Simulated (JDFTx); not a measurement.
## Energy of Rb along an even scaling of the cell

System: Rb (Im-3m, 1 atom in the cell).
Method: Kohn-Sham DFT of a periodic cell, PBE, PseudoDojo-SR-PBE-0.5-standard, no spin polarisation (JDFTx 1.7.0 (patched build)).

The 7 runs differ only in the geometry, by an even scaling of the cell at fixed fractional positions. The structure derives from an entry of the Crystallography Open Database.

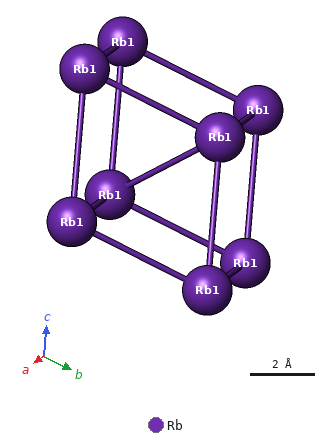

Figure 1. The structure of run 4 (ball-and-stick view of the cell of the calculation, seen slightly off an axis; atoms are numbered from 1 in the order of the input).

### Input of run 4
```
lattice \
   -5.2959574643     5.2959574643     5.2959574643 \
    5.2959574643    -5.2959574643     5.2959574643 \
    5.2959574643     5.2959574643    -5.2959574643
coords-type Lattice
ion Rb     0.0000000000     0.0000000000     0.0000000000 1

ion-species pseudo/Rb.upf
elec-cutoff 23
elec-ex-corr gga-PBE
kpoint-folding 7 7 7
elec-smearing Fermi 0.0018374661
elec-n-bands 10
electronic-SCF nIterations 100 energyDiffThreshold 1e-09
electronic-minimize nIterations 30 energyDiffThreshold 1e-7
forces-output-coords Cartesian

dump-name run.$VAR
dump End Ecomponents EigStats BandEigs Kpoints Forces Stress ElecDensity Dtot KEdensity
```

Command:
```bash
jdftx -c 1 -i Rb.in -o Rb.out
```

Lattice vectors (Å) and fractional positions of run 4:
```
  -2.802500    2.802500    2.802500
   2.802500   -2.802500    2.802500
   2.802500    2.802500   -2.802500
Rb  0.000000  0.000000  0.000000
```

Run 3 differs from it as follows:
```diff
-   -5.2959574643     5.2959574643     5.2959574643 \
-    5.2959574643    -5.2959574643     5.2959574643 \
-    5.2959574643     5.2959574643    -5.2959574643
+   -5.2604130545     5.2604130545     5.2604130545 \
+    5.2604130545    -5.2604130545     5.2604130545 \
+    5.2604130545     5.2604130545    -5.2604130545
```

### Results, with one run withheld

```csv
run,volume per atom (Å³),"free energy per atom, from the lowest run given (meV)",pressure (GPa)
1,82.761,7.28,0.29
2,84.522,4.29,0.21
3,86.283,?,?
4,88.043,0.77,0.07
5,89.804,0.07,0.01
6,91.565,0.00,−0.04
7,93.326,0.51,−0.09
```

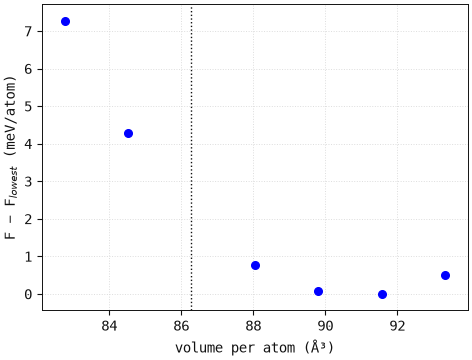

Figure 2. Free energy per atom of the runs given; the dotted line marks run 3.

Fit the runs given and predict run 3.

A cubic polynomial in V^(−2/3) (the Birch–Murnaghan form), fitted to the 6 runs given, misses them by at most 0.01 meV per atom. With x = V^(−2/3) − 0.05047 Å⁻², it reads F = 0.67788 + 1441.6 x + 7.226e+05 x² − 4.5981e+05 x³ (meV per atom). At run 3 it gives 2.15 meV per atom, and the run itself gives 2.15. The slope of the fit gives a pressure −dF/dV of 0.16 GPa there, and the run prints 0.14 GPa. The fit has its minimum at 90.874 Å³ per atom, where V d²F/dV² gives 2.78 GPa: the bulk modulus at this level, since symmetry fixes the shape and the positions.

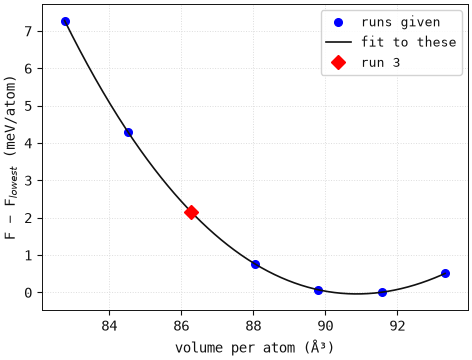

Figure 3. The fit and the withheld run.

### Some lines of the output (run 3)
```
[...]
unit cell volume = 582.263
     Etot =      -24.2914773494823315
        F =      -24.2917651220125279
	HOMO-LUMO gap: +0.005739
	Optical gap  : +0.046760 at state 3 ( [ +0.000000 +0.000000 +0.428571 ] spin 0 )
```

Notes on the run: WARNING: large normalization error in atomic orbital 2s (integral: 0.975321).

Time and hardware: 7 timed runs behind this (PBE equation of state) needed 21 to 43 s of wall time each (median 24 s), on one thread of Arm Neoverse V1. The hosts were shared with other jobs.
